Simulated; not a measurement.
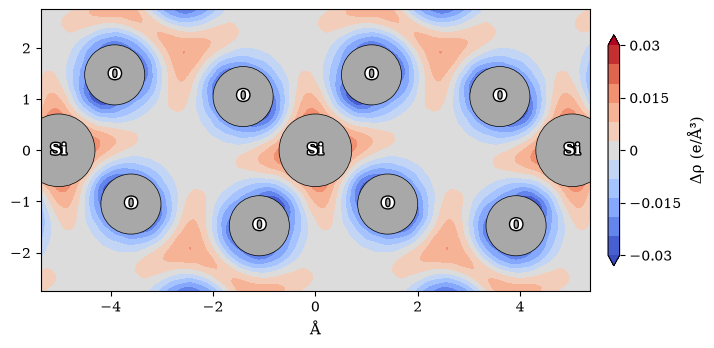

SiO2. Difference of the valence pseudo-densities of two functionals at the same geometry, on the (111) plane of the calculation cell: one of PBE and r2SCAN less the other.

Space group P4₂/mnm; a cell that goes back to a database of computed crystals (as listed there, or changed since), not necessarily the ambient phase.

Both computed with an electronic-structure code (plane waves, PAW), on the same k-point mesh. Grey discs cover the atomic cores.

```
CELL_PARAMETERS angstrom
4.23317 0.00000 0.00000
0.00000 4.23317 0.00000
0.00000 0.00000 2.69349
ATOMIC_POSITIONS crystal
Si 0.00000 0.00000 0.00000
Si 0.50000 0.50000 0.50000
O 0.80684 0.19316 0.50000
O 0.30684 0.30684 0.00000
O 0.19316 0.80684 0.50000
O 0.69316 0.69316 0.00000
```

Q: Which was subtracted from which, and what does the map show?

A: It is PBE less r2SCAN. Against r2SCAN, PBE gives more density around Si (+0.006 e/Å³ on average at 0.9 Å from the nucleus), less density around O (−0.014 e/Å³ on average at 0.7 Å from the nucleus) and a change of −0.008 e/Å³ at the midpoint of Si–O and −0.006 e/Å³ at the midpoint of Si–O.

Of two timed runs behind this (inputs of 6 atoms), the shorter took 7.6 s of wall time and the longer 13 s, on 2 threads of Intel Xeon Platinum 8488C (Sapphire Rapids). The hosts were shared, so the times are rough. The program was a development build.
